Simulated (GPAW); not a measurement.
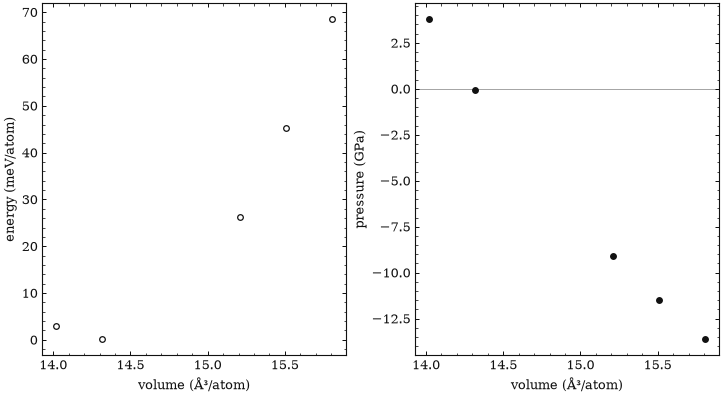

The plot gives the computed energy and pressure against volume for ZrPbO₃, space group Pm-3m (No. 221).

Cell as given: a = 4.209 Å, b = 4.209 Å, c = 4.209 Å, α = 90.00°, β = 90.00°, γ = 90.00°; 5 atoms.

Computed with GPAW 26.7.0: PAW DFT in plane waves, on a grid or in atomic orbitals, no spin polarisation; energies at scaled volumes of the given cell, shape and fractions fixed, counted from the fit's minimum, third-order Birch-Murnaghan fit. Level: r2SCAN.

- k mesh: 6×6×6
- occupations: Fermi–Dirac
- smearing width: 0.05 eV
- potentials: GPAW PAW data sets (gpaw data 1.2.1)
- wave cutoff: 800 eV
- program settings: basis pw

The points at volume 14.61 Å³/atom and 14.91 Å³/atom are left out of the plot. What values does the calculation give there?

```json
{"volume (Å³/atom)": "14.61", "energy (meV/atom)": "3.14", "pressure (GPa)": "-3.40"}
{"volume (Å³/atom)": "14.91", "energy (meV/atom)": "12.10", "pressure (GPa)": "-6.40"}
```

Caveats: the fit and the printed pressures may not fully agree, or the minimum may lie near the end of the range; spin-orbit coupling left out, heavy elements.

Time and hardware: a run of the r2SCAN equation of state behind this (5 atoms in its input) needed 20 min on one thread of Intel Xeon Platinum 8259CL (Skylake/Cascade Lake). The host was shared with other jobs, which can slow a run.
